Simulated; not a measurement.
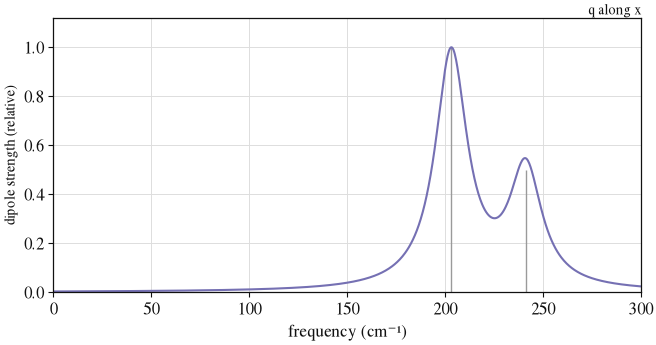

The picture above shows the polar optical modes, transverse and longitudinal, approaching the zone centre along x. Lines are broadened by Lorentzians of 20 cm⁻¹ full width; the spectrum is scaled to its strongest line.

Computed with an electronic-structure code: optical phonons of an insulator on the approach to the zone centre along x, y and z with the field of polar modes, imaginary frequencies are negative; plane waves with PAW datasets. Level: PBEsol, no spin polarisation.

**For which of these solids was it computed?**
A. ZnSe, F-43m (No. 216), 22.7 Å³/atom
B. BN, F-43m (No. 216), 6.0 Å³/atom
C. ZnS, F-43m (No. 216), 19.2 Å³/atom

A, ZnSe: strongest line at 203.2, highest clear line at 241.2 cm⁻¹. The others give: ZnS, strongest line at 278.8, highest clear line at 338.8 cm⁻¹; BN, strongest line at 1021.1, highest clear line at 1254.1 cm⁻¹.

For ZnSe, limits of the calculation: response not fully shown to be converged on the k mesh.

Timing: 3 timed runs behind this (PBEsol phonon) needed 7.6 to 81 s of wall time each, on one thread of AMD EPYC 7R43 (Zen 3) or Intel Xeon 6975P-C (Granite Rapids). The hosts were shared, and the program was a development build.
